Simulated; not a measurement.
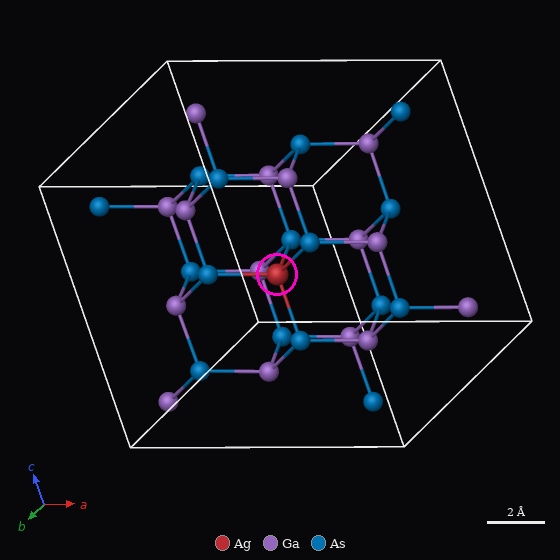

This ball-and-stick model is shown from a general direction. The supercell is drawn as a box. The host is GaAs, in a cell of 32 sites, and the cell carries a charge of -1. A ring marks the defect's site.

Question: What imperfection does the supercell contain?

Answer: Silver on a gallium site (a substitutional impurity). It is bonded to four As in a tetrahedral arrangement at about 2.5 Å.

Run with DFT PBEsol, scalar-relativistic, plane waves, PAW and these settings: E_cut = 420 eV, k-mesh 3×3×3, Gaussian smearing of 0.02 eV, collinear spins.

Question: Is there a net moment in the defective cell?

Answer: No net moment in this solution.

The atoms were relaxed in the host's cell with the program, DFT PBEsol, scalar-relativistic, plane waves, PAW.

Timing: the PBEsol relaxation behind this (32 atoms in its input) took 18 min of wall time on 4 threads of Intel Xeon at 2.7 GHz, with a peak memory of 6.1 GiB. The machine was shared, and the program was a development build.
